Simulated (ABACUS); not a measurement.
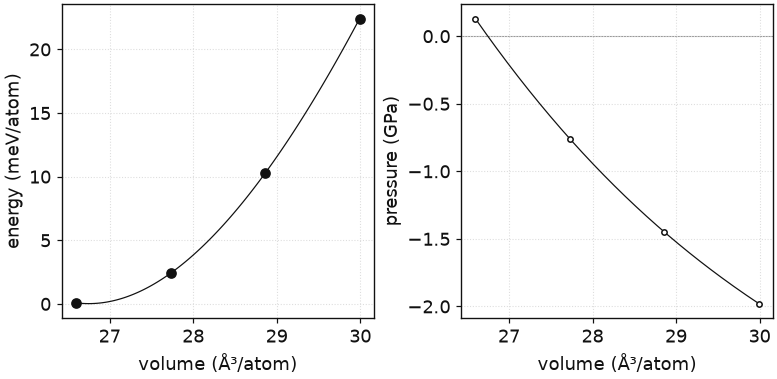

Plotted: energy and pressure against volume for KCl, space group Pm-3m (No. 221).

Cell as given: a = 3.839 Å, b = 3.839 Å, c = 3.839 Å, α = 90.00°, β = 90.00°, γ = 90.00°; 2 atoms.

Calculation (ABACUS 3.10.1): DFT in plane waves or numerical atomic orbitals with pseudopotentials, no spin polarisation; energies at scaled volumes of the given cell, shape and fractions fixed, counted from the fit's minimum, third-order Birch-Murnaghan fit. Level: r2SCAN.

k mesh 4×4×4; occupations Fermi–Dirac; smearing width 0.05 eV; potentials SG15 ONCV 1.2 PBE; wave cutoff 1170 eV; density cutoff 4680 eV; program settings basis pw.

The numbers behind the figure:

```json
{"volume (Å³/atom)": "26.60", "energy (meV/atom)": "0.06", "pressure (GPa)": "0.13"}
{"volume (Å³/atom)": "27.73", "energy (meV/atom)": "2.39", "pressure (GPa)": "-0.76"}
{"volume (Å³/atom)": "28.86", "energy (meV/atom)": "10.26", "pressure (GPa)": "-1.45"}
{"volume (Å³/atom)": "29.99", "energy (meV/atom)": "22.42", "pressure (GPa)": "-1.98"}
```

Run times: 4 of the runs behind this (r2SCAN equation of state; inputs of 2 atoms) took 8.4 to 9.7 s of wall time each, on 4 MPI ranks of Intel Xeon 6975P-C (Granite Rapids). The hosts were shared with other jobs, which can slow a run.
